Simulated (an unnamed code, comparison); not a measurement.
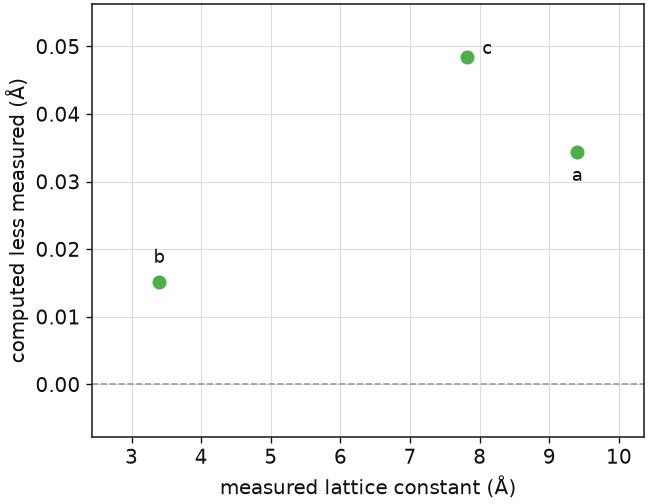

**Figure.** Comparison of calculated and measured values of the lattice constant for NbAs₂ (monoclinic OsGe2-type), space group C2/m (No. 12). The deviations are plotted against the measured values.

The measurement: powder XRD, Rietveld refinement; powder.

The mean deviation, computed less measured, is 0.033 Å and the mean absolute deviation 0.033 Å; every computed value is too high. The largest miss is that of c: 7.870 computed against 7.821 Å measured. The values, computed (measured): a 9.436 (9.402); b 3.410 (3.395); c 7.870 (7.821).

Computed with the unnamed code: density functional and related methods for the ideal system with static nuclei, beside a published experiment.

```json
{"setting": "method", "value": "PBE"}
{"setting": "wave cutoff", "value": "420 eV"}
{"setting": "k mesh", "value": "12x12x6"}
```

Note: about the measurement of a: possible arsenic vacancies in the samples; measurement temperature not stated; same cell edge in the same C2/m setting; measured at an unstated temperature, computed for static nuclei; about the measurement of b: possible arsenic vacancies in the samples; measurement temperature not stated; same cell edge in the same C2/m setting; measured at an unstated temperature, computed for static nuclei; about the measurement of c: possible arsenic vacancies in the samples; measurement temperature not stated; same cell edge in the same C2/m setting; measured at an unstated temperature, computed for static nuclei.

Notes kept with the whole set of runs made for this paper; some concern runs or levels that aren't shown here:
- Warning in the output of PBE, cutoff lowered to 240 eV probe on 6×6×4, PBE, cutoff lowered to 240 eV relax on 12×12×6, PBE, cutoff lowered to 240 eV tightm on 12×12×6: Warning: basis.ecutwfc = 240 eV is below the records' recommended 420 eV, and the density's cutoff is lower with it unless basis.ecutrho_ratio is high enough to keep the records' density cutoff: compare with a run at a higher cutoff
- The HSE06 run 'single point' ended as timeout.
- The levels marked 'coarse k mesh' or 'cutoff lowered' are unconverged on purpose, to show what the saving costs.
- The runs used are flagged as follows: the cutoff lies below the one recommended for the datasets (PBE, cutoff lowered to 240 eV probe on 6×6×4, PBE, cutoff lowered to 240 eV relax on 12×12×6, PBE, cutoff lowered to 240 eV tightm on 12×12×6).
- The levels differ in their occupations: smearing of 0.15 eV for PBE, coarse k mesh, PBE, cutoff lowered to 240 eV, PBE, PBEsol; smearing of 0.1 eV for LDA, PBE+D3(BJ), r2SCAN.

Wall time of the runs with 6 atoms in the input, where recorded: PBEsol single point, 3.6 s on 4 threads; PBE single point (2 runs), 3.4 to 6.8 s each on 2 threads; PBE+D3(BJ) cell relaxation, 92 s on 4 threads; PBE cell relaxation (5 runs), 23 s to 7.1 min each on 2 to 4 threads; PBEsol cell relaxation (2 runs), 1.8 to 2.2 min each on 4 threads; LDA cell relaxation, 2.1 min on 4 threads; r2SCAN cell relaxation, 3.7 min on 4 threads. They ran on various Arm Neoverse and Intel Xeon processors. Launch command of the longest: `dft run input.yaml --threads 2 --pin off --max-ram 5120MiB --backend cpu --events-out ev --progress --plain --runs-dir out`. The times give a sense of scale, and aren't a controlled comparison. The hosts were shared, so the times are rough. The unnamed code was a development build.
